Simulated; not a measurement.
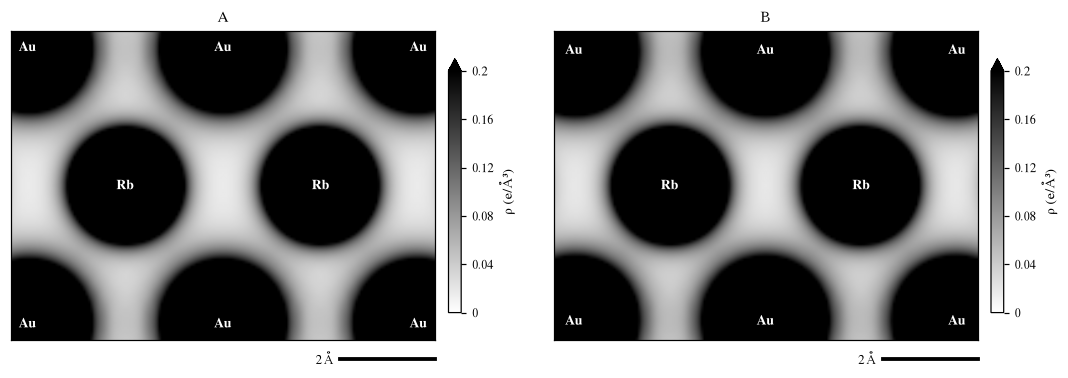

RbAu. The valence charge density (pseudo) of two cells that differ in size, on the (11̄0) plane of each (indices in the axes of the calculation cell), at one length scale and on one colour scale; one has 33.0 and the other 35.1 Å³ an atom.

Level of theory: Kohn-Sham DFT of a periodic cell, LDA, built-in PAW.

The density is the valence pseudo-density of a PAW calculation; it isn't the true density close to the nuclei.

The larger cell:

```xyz
2
Lattice="4.1251 0.0000 0.0000 0.0000 4.1251 0.0000 0.0000 0.0000 4.1251" Properties=species:S:1:pos:R:3 pbc="T T T"
Au    0.0000    0.0000    0.0000
Rb    2.0626    2.0626    2.0626
```

The smaller cell: a = 4.043 Å, b = 4.043 Å, c = 4.043 Å, α = 90.00°, β = 90.00°, γ = 90.00°.

Question: Which panel shows the smaller cell, and what does the compression change?

Answer: Panel B is the smaller cell, by 6 % in volume. From the larger cell to the smaller, the shortest Rb–Au contact goes from 3.57 to 3.50 Å, and the density at its midpoint from 0.07 to 0.08 e/Å³; the pressure goes from −2.5 to −1.8 GPa.

Time and hardware: two timed runs behind this (LDA single point; inputs of 2 atoms) took 1.2 s of wall time each, on 2 threads of Intel Xeon Platinum 8259CL (Skylake/Cascade Lake). The hosts were shared, so the times are rough. The program was a development build.
